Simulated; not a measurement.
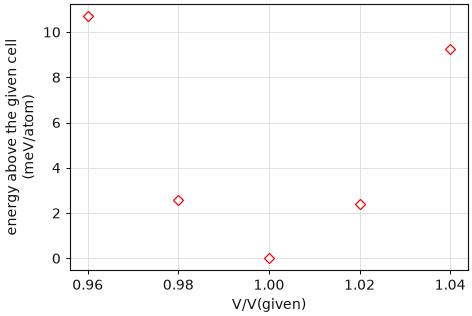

Plotted: energy above the given cell against V/V(given).

How it was computed, with an electronic-structure code: plane-wave density functional theory, PAW datasets, Gaussian smearing 0.05 eV: equation of state, the given zero-pressure cell scaled in volume with shape and atoms relaxed (as far as symmetry leaves them free). Level: revPBE with D3(BJ), no spin polarisation. The state reached is without moments.

### For which of these solids was it computed?
A. HgF₂, Fm-3m (No. 225), 15.0 Å³/atom
B. Li₂S, Fm-3m (No. 225), 13.9 Å³/atom
C. YSe, Fm-3m (No. 225), 22.9 Å³/atom

C, YSe: energy above the given cell from 0.00 meV/atom to 10.72 meV/atom. The others give: HgF₂, energy above the given cell from 0.00 meV/atom to 6.92 meV/atom; Li₂S, energy above the given cell from 0.00 meV/atom to 3.42 meV/atom.

For HgF₂, limits of the calculation: no spin-orbit coupling, which matters for these elements.

Timing: 15 of the runs behind this (inputs of 2 to 3 atoms) took 0.39 to 0.69 s of wall time each (median 0.58 s), on 4 threads of Arm Neoverse V1. The hosts were shared, so the times are rough. The program was a development build.
